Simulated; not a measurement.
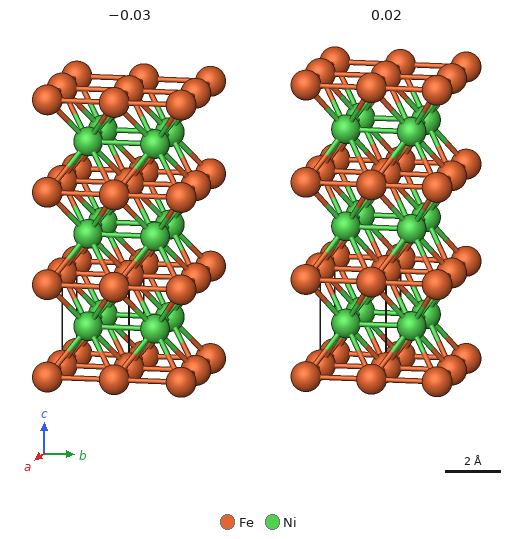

Solid FeNi (set up in P4/mmm), under uniaxial strain along c (a, b relaxed, atoms fixed by symmetry), with energies (extrapolated to zero smearing) counted from the relaxed crystal, which is the row at zero. The picture shows the first and the last member. Style: ball-and-stick. Shown: the cell of the calculation, repeated 2 × 2 × 3 with one cell outlined, slightly off an axis.

Computed with an electronic-structure code: DFT PBEsol, scalar-relativistic, plane waves, PAW. Settings: plane-wave cutoff 420 eV; k-point mesh 16 × 16 × 12; occupations gaussian; smearing width 0.1 eV; collinear spin; force threshold 0.008 eV/Å.

| strain | energy (meV/atom) | a (Å) | c (Å) |
| --- | --- | --- | --- |
| −0.03 | 6.63 | 2.498 | 3.427 |
| −0.02 | ? | ? | ? |
| −0.01 | 0.73 | 2.478 | 3.498 |
| 0.0 | 0.00 | 2.468 | 3.533 |
| 0.01 | 0.73 | 2.459 | 3.568 |
| 0.02 | 2.92 | 2.451 | 3.604 |

Q: Estimate the missing row from the others, and compare with the calculation.

A: A parabola through three neighbouring rows (−0.03, −0.01, 0.0) gives, with Lagrange weights, (0.3333)(6.63) + (1.0000)(0.73) + (−0.3333)(0.00) = 2.94 meV/atom. The calculation gives 2.92 meV/atom (a = 2.488 Å, c = 3.462 Å). The estimate is 0.02 meV/atom too high. From the first member to the last: Fe–Fe 2.498 → 2.451 Å, Ni–Ni 2.498 → 2.451 Å, Fe–Ni 2.461 → 2.500 Å.

The whole series:

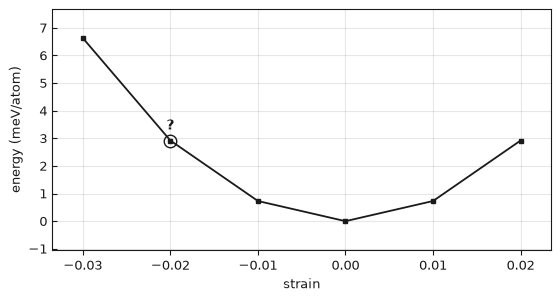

The cells carry a magnetic moment (3.3 to 3.2 μB per cell, summed over the sites, first to last member); only the order that this cell allows was tried.

Wall-clock times with 2 atoms in the input, where recorded: PBEsol single point, 29 s; PBEsol cell relaxation (5 runs), 76 s to 2 min each. They ran on one thread (processor not recorded). Launch command: `dft run input.yaml --threads 1 --pin off --max-ram 1331MiB --backend cpu --events-out ev --progress --plain --runs-dir out`. The times give a sense of scale, and aren't a controlled comparison. The program was a development build.
